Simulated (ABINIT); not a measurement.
Single-point calculation, with input and output: SiO2 (part 1 of 2)

The run: single-point calculation of SiO2 (12 atoms in the cell). Method and program: Kohn-Sham DFT of a periodic cell, PBE, JTH PAW PBE v2.0, no spin polarisation (ABINIT 10.8.3).

The structure derives from a Materials Project entry.

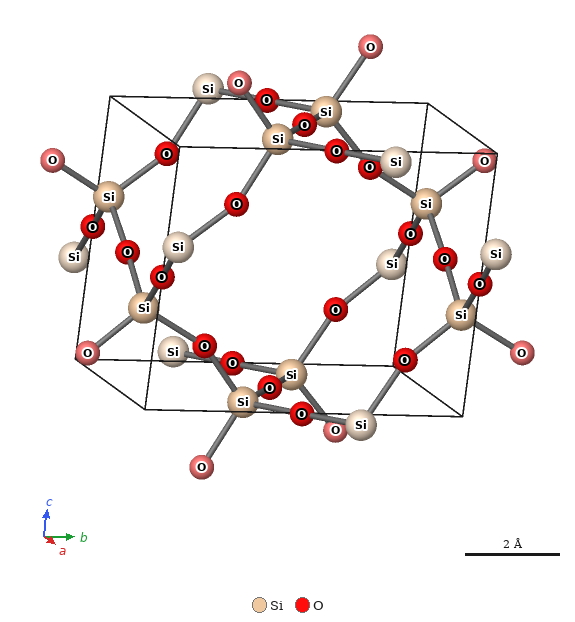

Figure 1. The structure as given in the input (ball-and-stick view of the cell of the calculation, set on other vectors, seen slightly off an axis; neighbours outside the cell are drawn fainter). An atom can appear more than once, as a periodic image.

Input:
```
pp_dirpath "./"
pseudos "Si.GGA_PBE-JTH.xml, O.GGA_PBE-JTH.xml"

acell 6.842487646 6.842487646 6.842487646 Angstrom
rprim
    -0.6535693963     0.6535693963     0.3816989500
     0.6535693963    -0.6535693963     0.3816989500
     0.6535693963     0.6535693963    -0.3816989500
ntypat 2
znucl 14 8
natom 12
typat 1 1 1 1 2 2 2 2 2 2 2 2
xred
     0.8243330000     0.8292860000     0.6461970000
     0.1695900000     0.8223620000    -0.0033930000
     0.8266850000     0.1862520000     0.0059840000
     0.1696330000     0.1738080000     0.3494310000
     0.0066960000     0.7970840000     0.7908490000
     0.2077780000     0.0071020000     0.2123220000
     0.7933450000    -0.0047570000     0.7910620000
     0.0066750000     0.2108910000     0.2091550000
    -0.0004200000    -0.0003530000     0.4958600000
     0.4958030000     0.0008330000     0.0027850000
    -0.0023460000     0.4936580000    -0.0003190000
     0.4981390000     0.4977890000     0.4979250000
chkprim 0
chksymtnons 0
tolsym 1.0e-6

ecut 23.0
pawecutdg 45.0
pawxcdev 0
pawovlp 30

kptopt 1
ngkpt 6 6 6
nshiftk 1
shiftk 0.0 0.0 0.0

ixc 11

nband 40
occopt 3
tsmear 0.00183747

nstep 100
tolvrs 1.0e-9

iomode 3
prtwf 0
prtden 0
prteig 0
prtebands 0
enunit 2
```

Command:
```bash
mpirun --bind-to none -np 4 abinit run.abi > log 2>&1
```

Log:
```
.Version 10.8.3 of ABINIT
 Symmetries : space group P1 (#  1); Bravais aP (primitive triclinic)
================================================================================
 Values of the parameters that define the memory need of the present run
     intxc =       0    ionmov =       0      iscf =      17    lmnmax =       8
     lnmax =       4     mgfft =      60  mpssoang =       2    mqgrid =    3610
     natom =      12  nloc_mem =       2    nspden =       1   nspinor =       1
    nsppol =       1      nsym =       1    n1xccc =       1    ntypat =       2
    occopt =       3   xclevel =       2
       mpw =        7454          nfft =      216000          nkpt =         112
Pmy_natom=         3
 PAW method is used; the additional fine FFT grid is defined by:
   mgfftf=        80    nfftf =    512000
================================================================================
================================================================================

--------------------------------------------------------------------------------
------------- Echo of variables that govern the present computation ------------
--------------------------------------------------------------------------------
 -outvars: echo values of preprocessed input variables --------
            acell      1.2930427671E+01  1.2930427671E+01  1.2930427671E+01 Bohr
              amu      2.80855000E+01  1.59994000E+01
          chkprim           0
      chksymtnons           0
             ecut      2.30000000E+01 Hartree
           enunit           2
                       outvar_i_n : Printing only first  50 k-points.
              ixc          11
                       outvar_i_n : Printing only first  50 k-points.
         kptrlatt        6    0    0      0    6    0      0    0    6
          kptrlen      5.92263680E+01
            natom          12
            nband          40
            ngfft          60      60      60
          ngfftdg          80      80      80
             nkpt         112
            nstep         100
             nsym           1
           ntypat           2
                       prtocc : prtvol=0, do not print more k-points.
           occopt           3
        pawecutdg      4.50000000E+01 Hartree
          pawovlp      3.0000000000E+01
         pawxcdev           0
           prtden           0
        prtebands           0
           prteig           0
            prtwf           0
            rprim     -6.5356939630E-01  6.5356939630E-01  3.8169895000E-01
                       6.5356939630E-01 -6.5356939630E-01  3.8169895000E-01
                       6.5356939630E-01  6.5356939630E-01 -3.8169895000E-01
          spgroup           1
           tolsym      1.00000000E-06
           tolvrs      1.00000000E-09
           tsmear      1.83747000E-03 Hartree
            typat      1  1  1  1  2  2  2  2  2  2  2  2
           useylm           1
                       outvars : Printing only first  50 k-points.
           xangst      2.9119691846E+00  2.8676691512E+00  2.6311549094E+00
                       2.9040492008E+00 -2.9343964678E+00  2.5996125589E+00
                      -2.8372816359E+00  2.8908030168E+00  2.6299299891E+00
                       1.5813403601E+00  1.5439988218E+00 -1.5644504396E-02
                       7.0713559357E+00  2.0616106797E-03  3.3772802394E-02
                       5.2081383896E-02  1.8469437907E+00  6.6809085550E-03
                      -3.1483165261E-02  7.1068058009E+00 -6.4615198456E-03
                       1.8486118618E+00  2.2087408128E-02  2.1967600413E-02
                       2.2178056390E+00  2.2172063855E+00 -1.2970913442E+00
                      -2.2010712633E+00  2.2259805290E+00  1.2898253991E+00
                       2.2167234051E+00 -2.2195765670E+00  1.2840272689E+00
                       2.2251755617E+00  2.2283059901E+00  1.3006694695E+00
            xcart      5.5028242460E+00  5.4191093155E+00  4.9721621736E+00
                       5.4878576457E+00 -5.5452056690E+00  4.9125557698E+00
                      -5.3616852339E+00  5.4628259857E+00  4.9698474097E+00
                       2.9883001925E+00  2.9177349119E+00 -2.9563828683E-02
                       1.3362926057E+01  3.8958795629E-03  6.3821347029E-02
                       9.8419551821E-02  3.4902179343E+00  1.2625087441E-02
                      -5.9494559919E-02  1.3429916594E+01 -1.2210502865E-02
                       3.4933701319E+00  4.1739152193E-02  4.1512748423E-02
                       4.1910452581E+00  4.1899128333E+00 -2.4511474008E+00
                      -4.1594218713E+00  4.2064935615E+00  2.4374167544E+00
                       4.1890001326E+00 -4.1943918271E+00  2.4264598764E+00
                       4.2049723937E+00  4.2108880460E+00  2.4579090778E+00
             xred      8.2433300000E-01  8.2928600000E-01  6.4619700000E-01
                       1.6959000000E-01  8.2236200000E-01 -3.3930000000E-03
                       8.2668500000E-01  1.8625200000E-01  5.9840000000E-03
                       1.6963300000E-01  1.7380800000E-01  3.4943100000E-01
                       6.6960000000E-03  7.9708400000E-01  7.9084900000E-01
                       2.0777800000E-01  7.1020000000E-03  2.1232200000E-01
                       7.9334500000E-01 -4.7570000000E-03  7.9106200000E-01
                       6.6750000000E-03  2.1089100000E-01  2.0915500000E-01
                      -4.2000000000E-04 -3.5300000000E-04  4.9586000000E-01
                       4.9580300000E-01  8.3300000000E-04  2.7850000000E-03
                      -2.3460000000E-03  4.9365800000E-01 -3.1900000000E-04
                       4.9813900000E-01  4.9778900000E-01  4.9792500000E-01
            znucl       14.00000    8.00000

================================================================================

 chkinp: Checking input parameters for consistency.

================================================================================
== DATASET  1 ==================================================================

--- !DatasetInfo
iteration_state: {dtset: 1, }
dimensions: {natom: 12, nkpt: 112, mband: 40, nsppol: 1, nspinor: 1, nspden: 1, mpw: 7454, }
cutoff_energies: {ecut:  23.0, pawecutdg:  45.0, }
electrons: {nelect:   6.40000000E+01, charge:   0.00000000E+00, occopt:   3.00000000E+00, tsmear:   1.83747000E-03, }
meta: {optdriver: 0, ionmov: 0, optcell: 0, iscf: 17, paral_kgb: 0, }
...

 Exchange-correlation functional for the present dataset will be:
  GGA: Perdew-Burke-Ernzerhof functional - ixc=11
  J.P.Perdew, K.Burke, M.Ernzerhof, PRL 77, 3865 (1996)

 Real(R)+Recip(G) space primitive vectors, cartesian coordinates (Bohr,Bohr^-1):
 R(1)= -8.4509318  8.4509318  4.9355307  G(1)=  0.0000000  0.0591651  0.1013062
 R(2)=  8.4509318 -8.4509318  4.9355307  G(2)=  0.0591651  0.0000000  0.1013062
 R(3)=  8.4509318  8.4509318 -4.9355307  G(3)=  0.0591651  0.0591651  0.0000000
 Unit cell volume ucvol=  1.4099478E+03 bohr^3
 Angles (23,13,12)=  9.83774744E+01  9.83774744E+01  1.35122081E+02 degrees

 Coarse grid specifications (used for wave-functions):

 getcut: wavevector=  0.0000  0.0000  0.0000  ngfft=  60  60  60
         ecut(hartree)=     23.000   => boxcut(ratio)=   2.14987

 Fine grid specifications (used for densities):

 getcut: wavevector=  0.0000  0.0000  0.0000  ngfft=  80  80  80
         ecut(hartree)=     45.000   => boxcut(ratio)=   2.04898

--- Pseudopotential description ------------------------------------------------
- pspini: atom type   1  psp file is ./Si.GGA_PBE-JTH.xml
 Pseudopotential format is: paw10
 basis_size (lnmax)=  4 (lmn_size=  8), orbitals=   0   0   1   1
 Spheres core radius: rc_sph= 1.90944987
 Shapefunction is BESSEL type: shapef(r,l)=aa(1,l)*jl(q(1,l)*r)+aa(2,l)*jl(q(2,l)*r)
 Radius for shape functions =  1.60149249
 Compensation charge density is not taken into account in XC energy/potential

- pspini: atom type   2  psp file is ./O.GGA_PBE-JTH.xml
 Pseudopotential format is: paw10
 basis_size (lnmax)=  4 (lmn_size=  8), orbitals=   0   0   1   1
 Spheres core radius: rc_sph= 1.41465230
 Shapefunction is SIN type: shapef(r)=[sin(pi*r/rshp)/(pi*r/rshp)]**2
 Radius for shape functions =  1.20231231
 Compensation charge density is not taken into account in XC energy/potential

   3.56251670E+03                                ecore*ucvol(ha*bohr**3)
--------------------------------------------------------------------------------

================================================================================

--- !BeginCycle
iteration_state: {dtset: 1, }
solver: {iscf: 17, nstep: 100, nline: 4, wfoptalg: 10, }
tolerances: {tolvrs: 1.00E-09, }
...

     iter   Etot(hartree)      deltaE(h)  residm     nres2
 ETOT  1  -146.15542693313    -1.462E+02 4.376E-02 2.463E+02
 ETOT  2  -145.80739790822     3.480E-01 1.642E-02 7.673E+01
 ETOT  3  -145.74667977830     6.072E-02 3.475E-03 5.320E+00
 ETOT  4  -145.74338386313     3.296E-03 1.866E-03 1.804E-01
 ETOT  5  -145.74447555447    -1.092E-03 5.956E-04 5.971E-02
 ETOT  6  -145.74505593008    -5.804E-04 8.680E-04 1.968E-02
 ETOT  7  -145.74542858392    -3.727E-04 3.558E-04 4.627E-03
 ETOT  8  -145.74554127131    -1.127E-04 3.785E-04 8.881E-04
 ETOT  9  -145.74554436069    -3.089E-06 2.642E-04 9.603E-05
 ETOT 10  -145.74554346840     8.923E-07 2.195E-04 1.971E-05
 ETOT 11  -145.74554357449    -1.061E-07 1.454E-04 7.272E-06
 ETOT 12  -145.74554360488    -3.039E-08 1.011E-04 2.218E-06
 ETOT 13  -145.74554365150    -4.662E-08 7.473E-05 1.186E-06
 ETOT 14  -145.74554364955     1.945E-09 5.455E-05 4.519E-07
 ETOT 15  -145.74554364550     4.049E-09 6.006E-05 1.419E-07
 ETOT 16  -145.74554364257     2.930E-09 5.157E-05 3.936E-08
 ETOT 17  -145.74554364264    -6.452E-11 6.170E-05 1.132E-08
 ETOT 18  -145.74554364280    -1.583E-10 5.084E-05 3.427E-09
 ETOT 19  -145.74554364290    -1.017E-10 5.397E-05 7.343E-10

 At SCF step   19       nres2   =  7.34E-10 < tolvrs=  1.00E-09 =>converged.

 Cartesian components of stress tensor (hartree/bohr^3)
  sigma(1 1)= -9.90131704E-05  sigma(3 2)=  5.39980449E-05
  sigma(2 2)= -1.70715814E-04  sigma(3 1)=  4.84257599E-07
  sigma(3 3)= -6.37513693E-05  sigma(2 1)=  6.16788871E-05
```

The PBE single point behind this (12 atoms in its input) needed 9.2 min (wall time) on 4 MPI ranks of Intel Xeon 6975P-C (Granite Rapids). The host was shared with other jobs.
